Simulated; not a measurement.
**PrIn: density, localisation and related maps**

Input file:

```
crystal:
  lattice:
    - [3.8725635066, 0.0, 0.0]
    - [0.0, 3.8725635066, 0.0]
    - [0.0, 0.0, 3.8725635066]
  atoms:
    - { symbol: Pr, position: [0.5, 0.5, 0.5], spin: 2.0 }
    - { symbol: In, position: [0.0, 0.0, 0.0] }
hamiltonian:
  xc: pbe
  pseudopotentials: { kind: paw }
magnetization:
  spin_polarized: true
kpoints:
  mp_grid: { grid: [7, 7, 7] }
scf:
  occupations: { method: fermi_dirac, width: 0.05 }
output:
  forces: true
  stress: true
  eigenvalues: true
  write_density: true
  write_potential: true
  elf: true
  volumetric_format: npy
```

Launched as:

```sh
dft run input.yaml --threads 2 --pin off --max-ram 5120MiB --backend cpu --events-out ev --progress --plain --runs-dir out
```

Below, planes, directions and counts refer to the conventional cell (a = 3.87 Å, b = 3.87 Å, c = 3.87 Å, α = 90.00°, β = 90.00°, γ = 90.00°).

Space group Pm-3m; a cell that goes back to a database of computed crystals (as listed there, or changed since), not necessarily the ambient phase; the SCF solution may not be the lowest one; no Hubbard U on the f states and no spin–orbit coupling; the program warned that a lower state may break the symmetry and an open shell was started evenly filled; spin-polarised.

Level of theory: Kohn-Sham DFT of a periodic cell, PBE, built-in PAW.

Core electrons are frozen (PAW), and the valence fields are smoothed inside the atomic spheres.

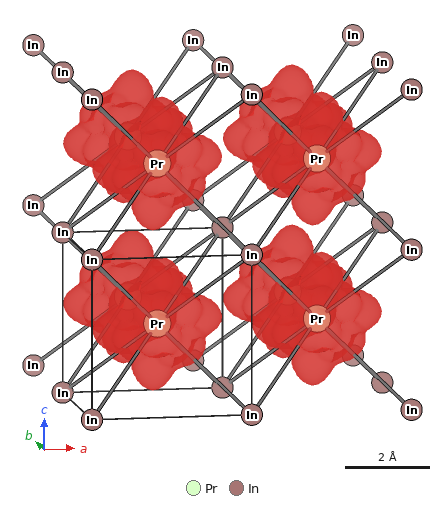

Figure 1. Isosurface of the magnetisation density (up minus down) at +0.03 e/Å³ (red), seen slightly off an axis. Sticks mark near contacts.

Q: Describe the spin distribution.

A: The largest spin moments sit on Pr: +2.4 μB in one cell of 2 atoms, with smaller moments on In (up to +0.05 μB): parallel main moments, as the calculation's own cell holds one site of this kind. The cell of the calculation (2 atoms) carries 2.7 μB of net spin moment.

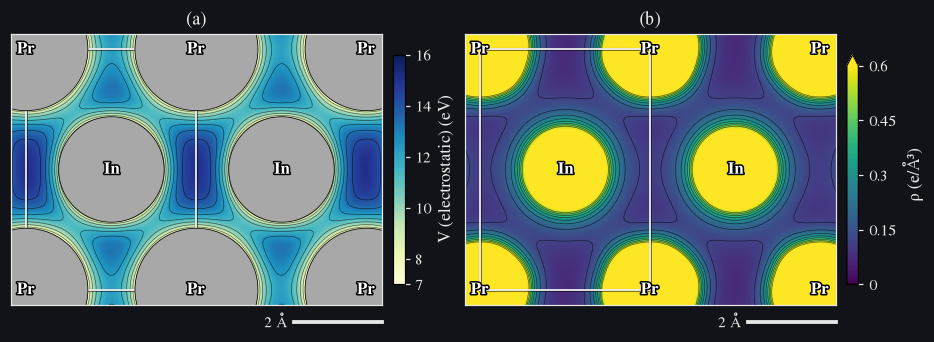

Figure 2. (a) electrostatic potential (local pseudopotential plus Hartree) felt by an electron; (b) valence electron density on the (101̄) plane of the conventional cell. Grey discs cover the atomic cores in the potential map.

Q: What does the map show?

A: Atoms in the plane: Pr and In. Pr–In (3.35 Å): ρ is about 0.13 e/Å³ halfway. Between the atoms the lowest density in this plane is 0.07 e/Å³. Outside the cores the potential energy rises away from the atoms and is highest about 1.9 Å from the nearest atoms; its zero is arbitrary.

Cost: the PBE single point behind this (2 atoms in its input) took 19 s of wall time on 2 threads of Intel Xeon at 2.7 GHz, with a peak memory of 0.44 GiB. The host was shared, and the program was a development build.
